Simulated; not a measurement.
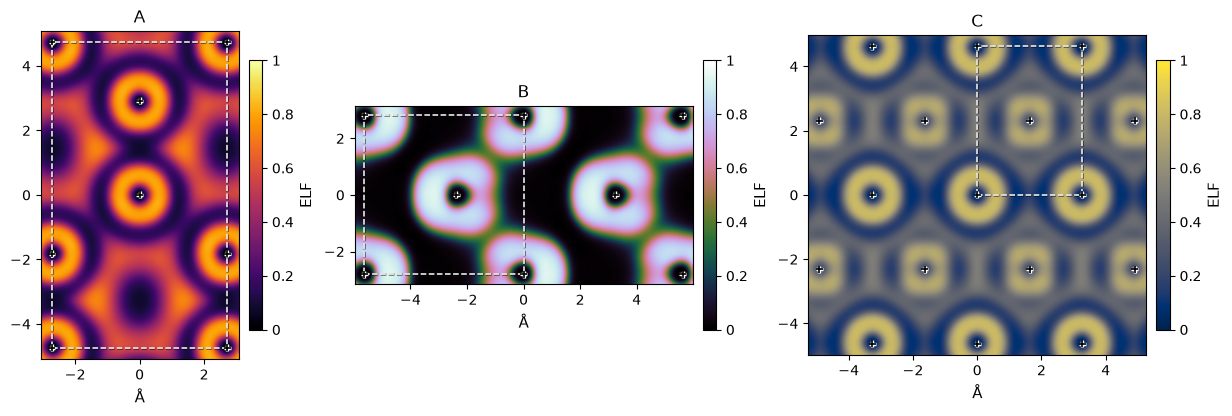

The ELF of 3 systems, each on a plane through atoms (crosses mark nuclei in the plane).

Method: DFT r2SCAN, scalar-relativistic, plane waves, PAW.

System 1: Zr2Ga, the (110) plane of the conventional cell. Space group I4/mcm.

System 2: SiS2, the (001) plane of the conventional cell. Space group I-42d; changed on purpose from its base cell (volume × 1.03, shape and atoms relaxed).

```cif
data_structure
_symmetry_space_group_name_H-M 'P 1'
_symmetry_Int_Tables_number 1
_cell_length_a 5.6257
_cell_length_b 5.6257
_cell_length_c 8.7304
_cell_angle_alpha 90.000
_cell_angle_beta 90.000
_cell_angle_gamma 90.000
_cell_volume 276.30
loop_
_atom_site_label
_atom_site_type_symbol
_atom_site_fract_x
_atom_site_fract_y
_atom_site_fract_z
_atom_site_occupancy
Si1 Si 0.00000 0.00000 0.00000 1
Si2 Si 0.50000 0.50000 0.50000 1
Si3 Si 0.00000 0.50000 0.25000 1
Si4 Si 0.50000 0.00000 0.75000 1
S1 S 0.21195 0.25000 0.12500 1
S2 S 0.71195 0.75000 0.62500 1
S3 S 0.75000 0.28805 0.37500 1
S4 S 0.25000 0.78805 0.87500 1
S5 S 0.28805 0.25000 0.62500 1
S6 S 0.78805 0.75000 0.12500 1
S7 S 0.25000 0.71195 0.37500 1
S8 S 0.75000 0.21195 0.87500 1
```

System 3: ZrOs, the (101) plane of the conventional cell. Space group Pm-3m; computed without spin polarisation.

### Which map belongs to which system?

Panel A is system 1, Zr2Ga: the plane holds Zr. Zr–Zr (2.92 Å): the ELF is about 0.10 at the midpoint (no shared electron pair shows on this line). Panel B is system 2, SiS2: the plane holds S. Panel C is system 3, ZrOs: the plane holds Zr and Os. Zr–Os (2.83 Å): the ELF is about 0.30 at the midpoint (no shared electron pair shows on this line).

Wall time of the runs: r2SCAN fixed-volume relaxation (6 atoms), 46 s on 2 threads of Arm Neoverse V1; r2SCAN cell relaxation (2 atoms), 77 s on one thread of Arm Neoverse N1; r2SCAN single point (12 atoms), 2.9 min on one thread of Arm Neoverse V1. Launch command of the longest: `dft run input.yaml --threads 1 --pin off --max-ram 2560MiB --backend cpu --events-out ev --progress --plain --runs-dir out`. The times give a sense of scale, and aren't a controlled comparison. The hosts were shared, so the times are rough. The program was a development build.
